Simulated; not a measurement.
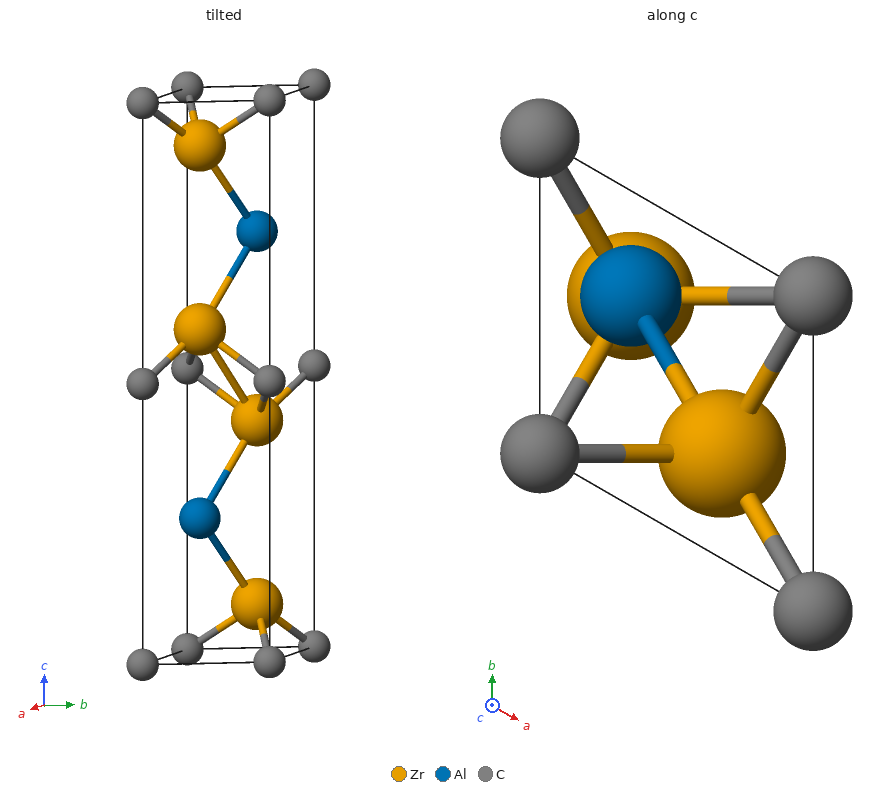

Ball-and-stick drawing of the structure, looking slightly off an axis and along the c axis. The frame is the conventional unit cell; atoms at its boundary are shown with their periodic copies. Cell: a = 3.32 Å, b = 3.32 Å, c = 14.61 Å, α = 90.00°, β = 90.00°, γ = 120.00°.

The model was built from a structure listed in the Materials Project. Earlier steps of the study may have refined or changed the cell and positions. The program was used for an electronic-structure calculation on it.

### State composition, symmetry and coordination.

The solid is Zr2AlC. Its lattice is primitive hexagonal, its space group P6_3/mmc (No. 194). Atoms per cell: 8 (4 Zr, 2 Al, 2 C). Coordination numbers (contacts within bonding distance): Zr 9, Al 6 and C 6. Not all metal-metal contacts are counted.

Run with DFT r2SCAN, scalar-relativistic, plane waves, PAW and these settings: wavefunction cutoff 500 eV, the zone sampled with 12×12×4 points, Gaussian smearing of 0.1 eV, no spin polarisation.

### What is the band gap, if any?

A metal: bands cross the Fermi level.

### What does a Bader analysis give?

Zr +1.57 e; Al -0.95 e; C -2.20 e.

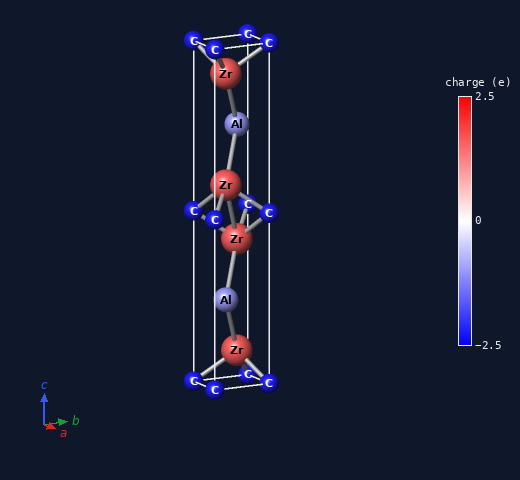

The atoms coloured by those charges. The run's cell of 8 atoms is drawn.

### Do the forces and the stress vanish for this geometry?

No. The largest force is 0.04 eV/Å, on Zr. The pressure is -0.2 GPa, so the cell would contract.

Cost: the r2SCAN single point behind this (8 atoms in its input) took 84 s of wall time on one thread of AMD EPYC 9R45 (Zen 5), with a peak memory of 1.1 GiB. Command: `dft run input.yaml --threads 1 --pin off --max-ram 2560MiB --backend cpu --events-out ev --progress --plain --runs-dir out`. The host was shared, and the program was a development build.
